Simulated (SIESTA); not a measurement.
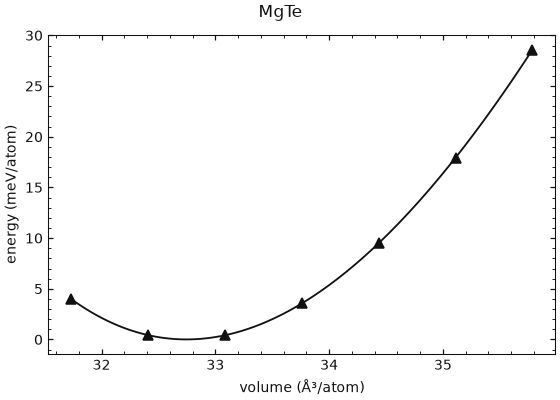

The picture above shows the energy against volume for MgTe, space group F-43m (No. 216).

The given structure:
```
CELL_PARAMETERS angstrom
0.00000 3.23200 3.23200
3.23200 0.00000 3.23200
3.23200 3.23200 0.00000
ATOMIC_POSITIONS crystal
Te 0.25000 0.25000 0.25000
Mg 0.00000 0.00000 0.00000
```

Calculation (SIESTA 5.4.2): DFT in numerical atomic orbitals with pseudopotentials, no spin polarisation; energies at scaled volumes of the given cell, shape and fractions fixed, counted from the fit's minimum, third-order Birch-Murnaghan fit. Level: LDA.

| setting | value |
| --- | --- |
| k mesh | 7×7×7 |
| occupations | Fermi–Dirac |
| smearing width | 0.05 eV |
| potentials | PseudoDojo 0.4 standard, converted to PSML, two zetas on semicore shells |
| program settings | basis DZP, mesh cutoff 800 Ry |

This calculation gives: equilibrium volume 32.75 Å³/atom and bulk modulus 38.4 GPa.

Now Te is replaced by S on all its sites, which gives MgS in the same structure. The second calculation uses k mesh 8×8×8. What happens?

The equilibrium volume falls from 32.75 to 22.60 Å³/atom (−31 %) and the bulk modulus rises from 38.4 to 58.4 GPa (+52 %).

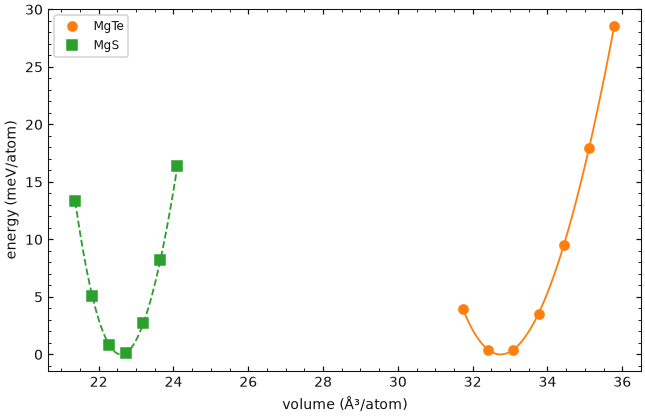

The two results together.

For both, limits of the calculation: mulliken charges of long orbitals.

V0 and the bulk modulus come from third-order Birch–Murnaghan fits.

Cost: of two timed runs behind this (LDA equation of state; inputs of 2 atoms), the shorter took 2 min of wall time and the longer 2.2 min, on one thread of Arm Neoverse V1 or Arm Neoverse V2. The hosts were shared with other jobs, which can slow a run.
